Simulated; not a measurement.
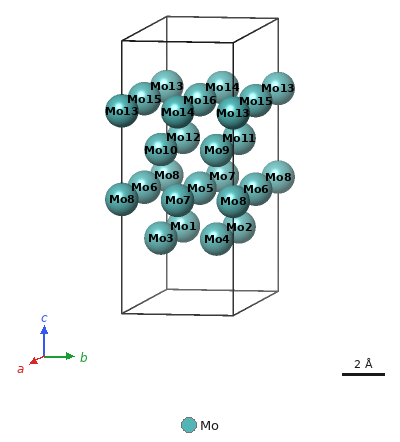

The structure as given in the input (spheres-only view of the cell of the calculation, with the vacuum cut short, seen slightly off an axis; atoms are numbered from 1 in the order of the input). An atom can appear more than once, as a periodic image.

**Run report: Mo, geometry relaxation (part 1 of 3)**

System: Mo (slab, 16 atoms in the cell).
Method: DFT PBE+D3(BJ), scalar-relativistic, plane waves, PAW, no spin polarisation.

The structure derives from an entry of the Crystallography Open Database. The input holds or restrains some coordinates. It belongs to a series of runs on one base structure; here: clean slab, lower half held. Figures and captions count atoms from 1; the log counts them from 0 in places.

**Log**
```
Engine: dft, x86_64-unknown-linux-gnu
Pseudopotentials: kind: paw
Pseudopotential: Mo, paw, valence charge 14, recommended cutoff 420 eV (normal), Mo.paw
Functional definition: PBE
  parameter kappa = 0.804
  parameter beta = 0.06672455060314922
  exchange = pbe_x(kappa = kappa, mu = beta*pi^2/3)
  correlation = pbe_c(beta = beta)
Crystal: 16 atoms, lattice volume = 655.156 Å³
Basis set: ecut = 420 eV, 12775 PW (Γ), exchange–correlation on 80×80×320 points (8 copies of the dense FFT grid, shifted against one another)
Bands: 135, of which v1, the nominal top of the filled ones, is band 112 counted from 1 (111 counted from 0)
Symmetry: 16 space group operations
k-points: 13 of 36
Non-local potential: Mo, projectors of the file, l = 0: 3, l = 1: 2, l = 2: 2, l = 3: 1
PAW form: soft (Blöchl's): semilocal exchange-correlation on the pseudo side does not see the compensation charge
PAW one-centre angular grid: Mo, 590 points (default); XC on 64 Gauss nodes
Initial density: superposition of atomic densities (neutral atoms: chi_scale 0, normalization atom), corrected by the library's trained network
Initial wavefunctions: pseudopotential atomic-orbital guess
Functional: x = pbe(κ = 0.804, μ = 0.2195149727645171), c = pbe(β = 0.06672455060314922)
SCF iter   1: F=—  HF=-79295.062700 eV  |F-HF|=—  |Δ(HF+E_count)|=         —  Δρ=3.53e-3  dr2=2.55e-1  ethr=1.77e-3  p=0.000 e·Å  D=3.84e-14 V/Å  ΔV_dip=-0.00 eV  dr2_dipole=1.03e-10  V_vac-E_F(+/−)=4.80/4.80 eV  ⟨swp⟩=9.2  Hψ=8683  notcnv=0
efield: sawtooth ramp at fractional position 0.9800 (placed from the atoms, in the widest stretch of the axis that holds none; the zero of the levels goes with the place), width 0.0400; the density the first Hamiltonian is built on has a dipole p = 0.000 e·Å; the dipole correction subtracts the counter field D = 3.84e-14 V/Å, which shifts the + side's vacuum level by -0.00 eV against the − side's; the planar-averaged density in the ramp window peaks in size at 1.9e-5 e/Å³
preconditioner: auto → LDOS  [metal: Δε(μ)=0.027 eV  Ē_g=3.840 eV  σ=0.100 eV  W_gap=0.15  n_scr=120 (ndim 8)  ℏωp=14.2 eV  f_vac=0.548  D(μ)=13.27/eV (n_scr^D=76)  β→1.0]
SCF iter   2: F=—  HF=-79295.062301 eV  |F-HF|=—  |Δ(HF+E_count)|=   3.99e-4  Δρ=1.93e-3  dr2=7.18e-2  ethr=1.14e-4  p=-0.000 e·Å  D=-8.61e-8 V/Å  ΔV_dip=0.00 eV  dr2_dipole=6.77e-11  V_vac-E_F(+/−)=4.70/4.70 eV  ⟨swp⟩=2.0  Hψ=2700  notcnv=0  defer=36
SCF iter   3: F=—  HF=-79295.054381 eV  |F-HF|=—  |Δ(HF+E_count)|=   7.92e-3  Δρ=5.15e-4  dr2=5.07e-3  ethr=3.20e-5  p=0.000 e·Å  D=4.20e-7 V/Å  ΔV_dip=-0.00 eV  dr2_dipole=5.36e-11  V_vac-E_F(+/−)=4.72/4.72 eV  ⟨swp⟩=2.2  Hψ=2638  notcnv=0  defer=36
SCF iter   4: F=—  HF=-79295.053464 eV  |F-HF|=—  |Δ(HF+E_count)|=   9.17e-4  Δρ=1.56e-4  dr2=1.97e-4  ethr=2.26e-6  p=0.000 e·Å  D=2.15e-7 V/Å  ΔV_dip=-0.00 eV  dr2_dipole=1.09e-10  V_vac-E_F(+/−)=4.72/4.72 eV  ⟨swp⟩=2.8  Hψ=3163  notcnv=0  defer=30
SCF iter   5: F=—  HF=-79295.053582 eV  |F-HF|=—  |Δ(HF+E_count)|=   1.18e-4  Δρ=4.59e-5  dr2=2.17e-5  ethr=8.78e-8  p=0.000 e·Å  D=2.62e-7 V/Å  ΔV_dip=-0.00 eV  dr2_dipole=3.76e-11  V_vac-E_F(+/−)=4.71/4.71 eV  ⟨swp⟩=2.5  Hψ=2766  notcnv=0  defer=23
SCF iter   6: F=-79295.053598 eV  HF=-79295.053596 eV  |F-HF|=2.27e-6  |Δ(HF+E_count)|=   1.41e-5  Δρ=1.43e-5  dr2=1.10e-6  ethr=9.70e-9  p=0.000 e·Å  D=1.61e-7 V/Å  ΔV_dip=-0.00 eV  dr2_dipole=5.78e-13  V_vac-E_F(+/−)=4.71/4.71 eV  ⟨swp⟩=21.7  Hψ=18243  notcnv=0
SCF 1 converged in 6 iterations: F = -79295.053598 eV  dr2 = 1.10e-6
  greatest PAW one-centre occupation: 0.998 electrons in one spin orbital (limit 2), on the Mo atom at site 15 (counted from 0), in its partial waves of l = 0
relax step   1: F+E_penalty+E_count = -79295.05359808 eV  Δ(F+E_penalty+E_count) = +0.000e0 eV  max|allowed force component| = 5.245e-1 eV/Å  Δτ_max = 0.0000 Å  (6 SCF iters, dr2 threshold 2.25e-5 eV, accepted)
Initial density: handed on by an earlier stage of this run
Initial wavefunctions: those handed on with the density
iter 1 solved again at ethr=7.40e-4 eV; its pass at ethr=3.10e-3 eV (dr2=1.66e0 eV) is discarded
SCF iter   1: F=—  HF=-79295.111484 eV  |F-HF|=—  |Δ(HF+E_count)|=         —  Δρ=8.82e-3  dr2=1.44e0  ethr=7.40e-4  p=-0.000 e·Å  D=-2.65e-7 V/Å  ΔV_dip=0.00 eV  dr2_dipole=9.46e-2  V_vac-E_F(+/−)=4.72/4.72 eV  ⟨swp⟩=2.0  Hψ=5837  notcnv=0  defer=97
efield: sawtooth ramp at fractional position 0.9800 (handed on by an earlier solve), width 0.0400; the density the first Hamiltonian is built on has a dipole p = -0.000 e·Å; the dipole correction subtracts the counter field D = -2.65e-7 V/Å, which shifts the + side's vacuum level by +0.00 eV against the − side's; the planar-averaged density in the ramp window peaks in size at 1.5e-6 e/Å³
preconditioner: auto → LDOS  [metal: Δε(μ)=0.051 eV  Ē_g=3.925 eV  σ=0.100 eV  W_gap=0.27  n_scr=120 (ndim 8)  ℏωp=14.2 eV  f_vac=0.552  D(μ)=13.76/eV (n_scr^D=80)  β→1.0]
SCF iter   2: F=—  HF=-79295.055765 eV  |F-HF|=—  |Δ(HF+E_count)|=   5.57e-2  Δρ=4.06e-3  dr2=4.36e-1  ethr=6.45e-4  p=0.029 e·Å  D=8.05e-3 V/Å  ΔV_dip=-0.19 eV  dr2_dipole=9.66e-3  V_vac-E_F(+/−)=4.55/4.74 eV  ⟨swp⟩=3.0  Hψ=2798  notcnv=0  defer=101
SCF iter   3: F=—  HF=-79295.017914 eV  |F-HF|=—  |Δ(HF+E_count)|=   3.79e-2  Δρ=1.71e-3  dr2=6.79e-2  ethr=1.94e-4  p=0.025 e·Å  D=6.93e-3 V/Å  ΔV_dip=-0.16 eV  dr2_dipole=2.03e-3  V_vac-E_F(+/−)=4.58/4.75 eV  ⟨swp⟩=2.8  Hψ=2989  notcnv=0  defer=101
SCF iter   4: F=—  HF=-79295.006217 eV  |F-HF|=—  |Δ(HF+E_count)|=   1.17e-2  Δρ=3.95e-4  dr2=2.47e-3  ethr=3.03e-5  p=0.028 e·Å  D=7.80e-3 V/Å  ΔV_dip=-0.18 eV  dr2_dipole=8.70e-5  V_vac-E_F(+/−)=4.56/4.74 eV  ⟨swp⟩=2.8  Hψ=2813  notcnv=0  defer=110
SCF iter   5: F=—  HF=-79295.006417 eV  |F-HF|=—  |Δ(HF+E_count)|=   2.00e-4  Δρ=1.36e-4  dr2=2.22e-4  ethr=1.10e-6  p=0.030 e·Å  D=8.17e-3 V/Å  ΔV_dip=-0.19 eV  dr2_dipole=2.32e-6  V_vac-E_F(+/−)=4.55/4.75 eV  ⟨swp⟩=2.7  Hψ=2933  notcnv=0  defer=143
SCF iter   6: F=—  HF=-79295.006479 eV  |F-HF|=—  |Δ(HF+E_count)|=   6.23e-5  Δρ=4.86e-5  dr2=2.94e-5  ethr=9.91e-8  p=0.030 e·Å  D=8.28e-3 V/Å  ΔV_dip=-0.20 eV  dr2_dipole=5.43e-7  V_vac-E_F(+/−)=4.55/4.74 eV  ⟨swp⟩=2.8  Hψ=2670  notcnv=0  defer=143
SCF iter   7: F=-79295.006496 eV  HF=-79295.006499 eV  |F-HF|=2.77e-6  |Δ(HF+E_count)|=   1.94e-5  Δρ=1.88e-5  dr2=4.54e-6  ethr=7.68e-9  p=0.030 e·Å  D=8.33e-3 V/Å  ΔV_dip=-0.20 eV  dr2_dipole=1.20e-6  V_vac-E_F(+/−)=4.55/4.74 eV  ⟨swp⟩=23.6  Hψ=18831  notcnv=0
SCF 2 converged in 7 iterations: F = -79295.006496 eV  dr2 = 4.54e-6
relax step   2: F+E_penalty+E_count = -79295.00649585 eV  Δ(F+E_penalty+E_count) = +4.710e-2 eV  max|allowed force component| = 7.255e-1 eV/Å  Δτ_max = 0.1387 Å  (7 SCF iters, dr2 threshold 1.72e-5 eV, rejected (line search))
SCF iter   1: F=—  HF=-79295.149034 eV  |F-HF|=—  |Δ(HF+E_count)|=         —  Δρ=4.64e-3  dr2=4.23e-1  ethr=1.68e-3  p=0.030 e·Å  D=8.33e-3 V/Å  ΔV_dip=-0.20 eV  dr2_dipole=1.68e-2  V_vac-E_F(+/−)=4.54/4.74 eV  ⟨swp⟩=3.8  Hψ=3178  notcnv=0  defer=157
efield: sawtooth ramp at fractional position 0.9800 (handed on by an earlier solve), width 0.0400; the density the first Hamiltonian is built on has a dipole p = 0.030 e·Å; the dipole correction subtracts the counter field D = 8.33e-3 V/Å, which shifts the + side's vacuum level by -0.20 eV against the − side's; the planar-averaged density in the ramp window peaks in size at 4.4e-6 e/Å³
preconditioner: auto → LDOS  [metal: Δε(μ)=0.025 eV  Ē_g=3.867 eV  σ=0.100 eV  W_gap=0.14  n_scr=120 (ndim 8)  ℏωp=14.2 eV  f_vac=0.551  D(μ)=13.03/eV (n_scr^D=76)  β→1.0]
SCF iter   2: F=—  HF=-79295.137272 eV  |F-HF|=—  |Δ(HF+E_count)|=   1.18e-2  Δρ=2.55e-3  dr2=2.22e-1  ethr=1.89e-4  p=0.019 e·Å  D=5.24e-3 V/Å  ΔV_dip=-0.12 eV  dr2_dipole=1.69e-2  V_vac-E_F(+/−)=4.61/4.74 eV  ⟨swp⟩=2.1  Hψ=2694  notcnv=0  defer=154
SCF iter   3: F=—  HF=-79295.123677 eV  |F-HF|=—  |Δ(HF+E_count)|=   1.36e-2  Δρ=9.71e-4  dr2=2.55e-2  ethr=9.90e-5  p=0.020 e·Å  D=5.50e-3 V/Å  ΔV_dip=-0.13 eV  dr2_dipole=4.24e-3  V_vac-E_F(+/−)=4.60/4.73 eV  ⟨swp⟩=2.0  Hψ=2269  notcnv=0  defer=154
SCF iter   4: F=—  HF=-79295.120519 eV  |F-HF|=—  |Δ(HF+E_count)|=   3.16e-3  Δρ=2.31e-4  dr2=1.63e-3  ethr=1.14e-5  p=0.017 e·Å  D=4.76e-3 V/Å  ΔV_dip=-0.11 eV  dr2_dipole=3.11e-4  V_vac-E_F(+/−)=4.61/4.73 eV  ⟨swp⟩=3.1  Hψ=2975  notcnv=0  defer=154
SCF iter   5: F=—  HF=-79295.120446 eV  |F-HF|=—  |Δ(HF+E_count)|=   7.23e-5  Δρ=9.76e-5  dr2=2.61e-4  ethr=7.30e-7  p=0.017 e·Å  D=4.68e-3 V/Å  ΔV_dip=-0.11 eV  dr2_dipole=2.49e-5  V_vac-E_F(+/−)=4.61/4.72 eV  ⟨swp⟩=2.2  Hψ=2378  notcnv=0  defer=154
SCF iter   6: F=—  HF=-79295.120459 eV  |F-HF|=—  |Δ(HF+E_count)|=   1.24e-5  Δρ=2.96e-5  dr2=5.96e-6  ethr=1.16e-7  p=0.017 e·Å  D=4.70e-3 V/Å  ΔV_dip=-0.11 eV  dr2_dipole=8.14e-8  V_vac-E_F(+/−)=4.61/4.72 eV  ⟨swp⟩=2.0  Hψ=2140  notcnv=0  defer=154
SCF iter   7: F=—  HF=-79295.120608 eV  |F-HF|=—  |Δ(HF+E_count)|=   1.50e-4  Δρ=1.10e-5  dr2=1.31e-6  ethr=2.66e-9  p=0.017 e·Å  D=4.74e-3 V/Å  ΔV_dip=-0.11 eV  dr2_dipole=2.64e-7  V_vac-E_F(+/−)=4.61/4.72 eV  ⟨swp⟩=3.0  Hψ=3622  notcnv=0  defer=154
SCF iter   8: F=—  HF=-79295.120609 eV  |F-HF|=—  |Δ(HF+E_count)|=   5.61e-7  Δρ=3.43e-6  dr2=1.24e-7  ethr=5.84e-10  p=0.017 e·Å  D=4.76e-3 V/Å  ΔV_dip=-0.11 eV  dr2_dipole=2.40e-8  V_vac-E_F(+/−)=4.61/4.72 eV  ⟨swp⟩=2.2  Hψ=2941  notcnv=0  defer=154
SCF iter   9: F=-79295.120609 eV  HF=-79295.120609 eV  |F-HF|=5.15e-9  |Δ(HF+E_count)|=   8.66e-8  Δρ=1.20e-6  dr2=1.53e-8  ethr=4.46e-11  p=0.017 e·Å  D=4.77e-3 V/Å  ΔV_dip=-0.11 eV  dr2_dipole=2.03e-9  V_vac-E_F(+/−)=4.61/4.72 eV  ⟨swp⟩=20.0  Hψ=15679  notcnv=0
SCF 3 converged in 9 iterations: F = -79295.120609 eV  dr2 = 1.53e-8
relax step   3: F+E_penalty+E_count = -79295.12060910 eV  Δ(F+E_penalty+E_count) = -6.701e-2 eV  max|allowed force component| = 1.494e-1 eV/Å  Δτ_max = 0.0675 Å  (9 SCF iters, accepted)
SCF iter   1: F=—  HF=-79295.125241 eV  |F-HF|=—  |Δ(HF+E_count)|=         —  Δρ=7.25e-4  dr2=8.34e-3  ethr=4.33e-5  p=0.017 e·Å  D=4.77e-3 V/Å  ΔV_dip=-0.11 eV  dr2_dipole=6.69e-5  V_vac-E_F(+/−)=4.61/4.72 eV  ⟨swp⟩=2.0  Hψ=2796  notcnv=0  defer=12
efield: sawtooth ramp at fractional position 0.9800 (handed on by an earlier solve), width 0.0400; the density the first Hamiltonian is built on has a dipole p = 0.017 e·Å; the dipole correction subtracts the counter field D = 4.77e-3 V/Å, which shifts the + side's vacuum level by -0.11 eV against the − side's; the planar-averaged density in the ramp window peaks in size at 4.0e-6 e/Å³
preconditioner: auto → LDOS  [metal: Δε(μ)=0.028 eV  Ē_g=3.862 eV  σ=0.100 eV  W_gap=0.16  n_scr=120 (ndim 8)  ℏωp=14.2 eV  f_vac=0.551  D(μ)=13.39/eV (n_scr^D=76)  β→1.0]
SCF iter   2: F=—  HF=-79295.124972 eV  |F-HF|=—  |Δ(HF+E_count)|=   2.69e-4  Δρ=4.13e-4  dr2=4.58e-3  ethr=3.72e-6  p=0.014 e·Å  D=3.86e-3 V/Å  ΔV_dip=-0.09 eV  dr2_dipole=2.35e-7  V_vac-E_F(+/−)=4.63/4.72 eV  ⟨swp⟩=2.8  Hψ=2704  notcnv=0  defer=12
SCF iter   3: F=—  HF=-79295.124547 eV  |F-HF|=—  |Δ(HF+E_count)|=   4.25e-4  Δρ=1.37e-4  dr2=4.03e-4  ethr=2.04e-6  p=0.015 e·Å  D=4.06e-3 V/Å  ΔV_dip=-0.10 eV  dr2_dipole=2.37e-7  V_vac-E_F(+/−)=4.62/4.72 eV  ⟨swp⟩=3.3  Hψ=3197  notcnv=0  defer=12
SCF iter   4: F=—  HF=-79295.124617 eV  |F-HF|=—  |Δ(HF+E_count)|=   6.98e-5  Δρ=3.45e-5  dr2=2.12e-5  ethr=1.80e-7  p=0.014 e·Å  D=3.97e-3 V/Å  ΔV_dip=-0.09 eV  dr2_dipole=1.47e-10  V_vac-E_F(+/−)=4.63/4.72 eV  ⟨swp⟩=2.4  Hψ=2467  notcnv=0  defer=12
SCF iter   5: F=-79295.124618 eV  HF=-79295.124618 eV  |F-HF|=1.02e-7  |Δ(HF+E_count)|=   1.59e-6  Δρ=1.01e-5  dr2=1.14e-6  ethr=6.23e-10  p=0.014 e·Å  D=3.92e-3 V/Å  ΔV_dip=-0.09 eV  dr2_dipole=8.77e-9  V_vac-E_F(+/−)=4.63/4.72 eV  ⟨swp⟩=17.8  Hψ=17927  notcnv=0
SCF 4 converged in 5 iterations: F = -79295.124618 eV  dr2 = 1.14e-6
relax step   4: F+E_penalty+E_count = -79295.12461845 eV  Δ(F+E_penalty+E_count) = -4.009e-3 eV  max|allowed force component| = 7.692e-3 eV/Å  Δτ_max = 0.0077 Å  (5 SCF iters, dr2 threshold 1.39e-6 eV, accepted)
iter 1 solved again at ethr=5.01e-10 eV; its pass at ethr=3.10e-3 eV (dr2=1.12e-6 eV) is discarded
SCF iter   1: F=—  HF=-79295.124731 eV  |F-HF|=—  |Δ(HF+E_count)|=         —  Δρ=1.01e-5  dr2=1.12e-6  ethr=5.01e-10  p=0.014 e·Å  D=3.92e-3 V/Å  ΔV_dip=-0.09 eV  dr2_dipole=6.11e-9  V_vac-E_F(+/−)=4.63/4.72 eV  ⟨swp⟩=1.0  Hψ=4160  notcnv=0
efield: sawtooth ramp at fractional position 0.9800 (handed on by an earlier solve), width 0.0400; the density the first Hamiltonian is built on has a dipole p = 0.014 e·Å; the dipole correction subtracts the counter field D = 3.92e-3 V/Å, which shifts the + side's vacuum level by -0.09 eV against the − side's; the planar-averaged density in the ramp window peaks in size at 4.0e-6 e/Å³
preconditioner: auto → LDOS  [metal: Δε(μ)=0.028 eV  Ē_g=3.862 eV  σ=0.100 eV  W_gap=0.15  n_scr=120 (ndim 8)  ℏωp=14.2 eV  f_vac=0.551  D(μ)=13.41/eV (n_scr^D=76)  β→1.0]
SCF iter   2: F=—  HF=-79295.124619 eV  |F-HF|=—  |Δ(HF+E_count)|=   1.12e-4  Δρ=5.45e-6  dr2=7.70e-7  ethr=5.00e-10  p=0.014 e·Å  D=3.90e-3 V/Å  ΔV_dip=-0.09 eV  dr2_dipole=1.52e-9  V_vac-E_F(+/−)=4.63/4.72 eV  ⟨swp⟩=2.0  Hψ=2469  notcnv=0
SCF iter   3: F=—  HF=-79295.124619 eV  |F-HF|=—  |Δ(HF+E_count)|=   5.08e-8  Δρ=2.97e-6  dr2=1.81e-7  ethr=3.44e-10  p=0.014 e·Å  D=3.90e-3 V/Å  ΔV_dip=-0.09 eV  dr2_dipole=2.48e-9  V_vac-E_F(+/−)=4.63/4.72 eV  ⟨swp⟩=2.2  Hψ=2606  notcnv=0
SCF iter   4: F=-79295.124619 eV  HF=-79295.124619 eV  |F-HF|=1.36e-8  |Δ(HF+E_count)|=   1.10e-8  Δρ=1.34e-6  dr2=3.04e-8  ethr=4.46e-11  p=0.014 e·Å  D=3.90e-3 V/Å  ΔV_dip=-0.09 eV  dr2_dipole=7.59e-10  V_vac-E_F(+/−)=4.63/4.72 eV  ⟨swp⟩=12.0  Hψ=13482  notcnv=0
SCF 5 converged in 4 iterations: F = -79295.124619 eV  dr2 = 3.04e-8
relax step   5: F+E_penalty+E_count = -79295.12461906 eV  Δ(F+E_penalty+E_count) = -6.145e-7 eV  max|allowed force component| = 7.945e-3 eV/Å  Δτ_max = 0.0000 Å  (4 SCF iters, accepted)
```

A run of the PBE+D3(BJ) relaxation behind this (16 atoms in its input) took 5.4 min of wall time on 2 threads of AMD EPYC 7R43 (Zen 3), with a peak memory of 1.7 GiB. The command was `dft run input.yaml --threads 2 --pin off --max-ram 5120MiB --backend cpu --events-out ev --progress --plain --runs-dir out`. The host was shared with other jobs. The program was a development build.
